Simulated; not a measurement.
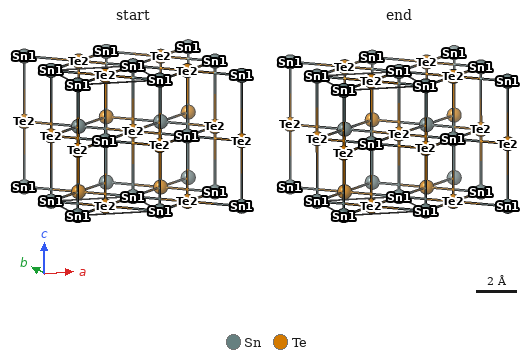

The structure of solid SnTe (set up in I4/mmm) before (left) and after (right) a relaxation, at one scale.

Style: ball-and-stick. Shown: the conventional cell (2 times the calculation's cell), repeated 2 × 2 × 1 with one cell outlined, slightly off an axis. Lengths and directions refer to the drawn axes.

Case: film's bulk on the substrate's plane, third vector and atoms relaxed.

All numbers below come from DFT PBE, scalar-relativistic, plane waves, PAW. (plane-wave cutoff 420 eV; k-point mesh 8 × 8 × 10; occupations gaussian; smearing width 0.1 eV; no spin polarisation; cell relaxed at fixed a, b, gamma; force threshold 0.01 eV/Å; at most 50 steps)

Summarise the run.

Answer. After 1 accepted move (2 points after the start) the energy has fallen by 18.4 meV per atom. All forces vanish by symmetry, so only the cell relaxes. The pressure goes from 2.15 to 3.74 GPa. The SCF was repeated once at an unchanged geometry on a basis and grid sized afresh for the cell, which shifted the energy by 0.2 meV per atom at most. No atom moves by more than 0.005 Å relative to the cell. The volume changes by −4.3 %, with a = b unchanged at 4.361 Å, c 6.718 → 6.429 Å (−4.3 %). Near-neighbour distances that change, for instance: Sn1–Te2 3.359 → 3.214 Å. The space group stays I4/mmm (No. 139). The run took about 30 core-seconds on a shared host.
